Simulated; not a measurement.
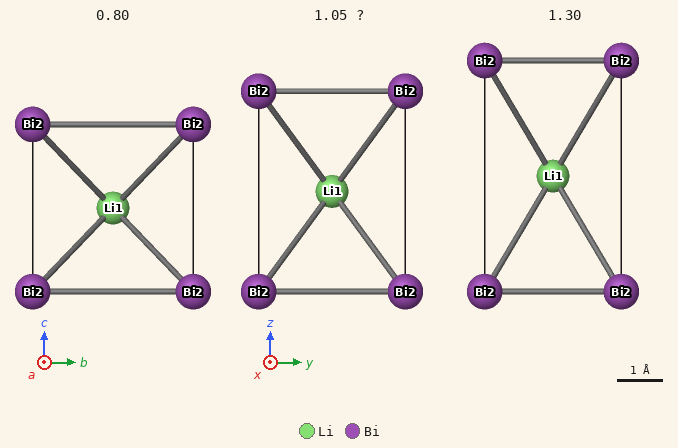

Crystalline LiBi (P4/mmm): the ratio of the cell's length along z to its lengths across, counted as 1 for the reference, is changed at fixed volume (a c/a path), with the atoms kept at their fractional coordinates. x, y and z are the Cartesian axes of the input. A ball-and-stick model of the cell of the calculation, seen along the a axis.

These are results of an electronic-structure code, DFT LDA, scalar-relativistic, plane waves, PAW, not measurements. (plane-wave cutoff 420 eV; k-point mesh 16 × 16 × 12; occupations gaussian; smearing width 0.15 eV; no spin polarisation). Energies (free energies at the smearing named) are counted from the cell as listed in its source, which wasn't relaxed.

```
axial ratio over its reference value  E − E(ref) (meV/atom)
                                0.80                   22.5
                                0.85                   17.2
                                0.92                    3.5
                                0.96                   −0.4
                                1.00                    0.0
                                1.05                      ?
                                1.10                   24.2
                                1.20                   93.2
                                1.30                  194.9
```

### Fill in the missing row.

A straight line between the two neighbours gives 12.1 meV/atom. A cubic through the four nearest rows (0.96, 1.00, 1.10, 1.20) gives, with Lagrange weights, (−0.2790)(−0.4) + (0.8437)(0.0) + (0.4821)(24.2) + (−0.0469)(93.2) = 7.4 meV/atom. The calculation gives 7.3 meV/atom, so the cubic is 0.1 meV/atom too high and the straight line 4.8 meV/atom too high, as the curve bends upwards here.

The whole profile:

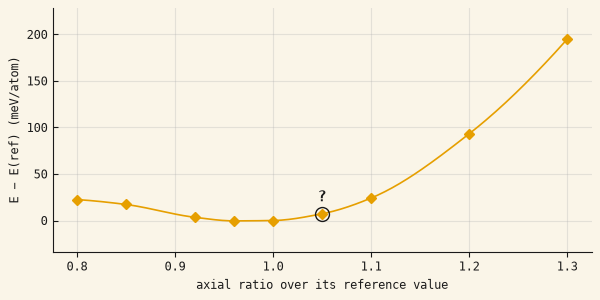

Timing: 9 of the runs behind this (LDA single point; inputs of 2 atoms) took 17 to 19 s of wall time each (median 17 s), on one thread (processor not recorded). The program was a development build.
